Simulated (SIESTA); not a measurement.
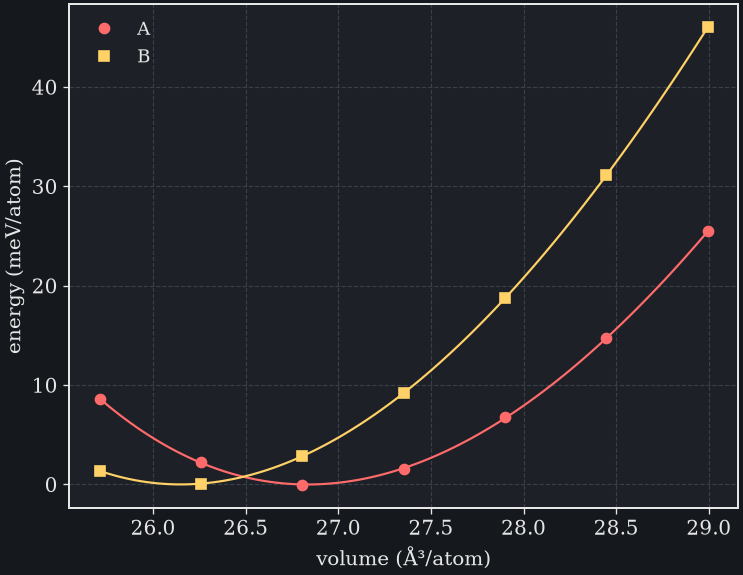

The figure compares two calculations of the energy against volume, each curve from its own zero. The first is for Sn, space group I4/mmm (No. 139).

The cell holds 1 atom.

Method: DFT in numerical atomic orbitals with pseudopotentials, no spin polarisation; energies at scaled volumes of the given cell, shape and fractions fixed, counted from the fit's minimum, third-order Birch-Murnaghan fit (SIESTA 5.4.2). Level: LDA.

k mesh 10×10×10; occupations Fermi–Dirac; smearing width 0.05 eV; potentials PseudoDojo 0.4 standard, converted to PSML, two zetas on semicore shells; program settings basis DZP, mesh cutoff 500 Ry.

In the second, the level changes from LDA to PBEsol.

Q: Which of A and B is the second calculation, and what did the change do?

A: A. The equilibrium volume rises from 26.15 to 26.83 Å³/atom (+2.6 %) and the bulk modulus falls from 57.9 to 54.4 GPa (−6.0 %).

For both, limits of the calculation: mulliken charges mean little with such far-reaching orbitals; the atomic fractions, and in a volume scan the shape, are frozen while scaling, which makes layered, chain and framework solids too stiff.

V0 and the bulk modulus come from third-order Birch–Murnaghan fits.

Wall times: LDA single point (7 runs), 25 to 32 s each; PBEsol single point (7 runs), 28 to 33 s each; LDA equation of state, 3.3 min; PBEsol equation of state, 3.6 min. They ran on one thread of Arm Neoverse V1. This isn't a like-for-like benchmark. The hosts were shared with other jobs, which can slow a run.
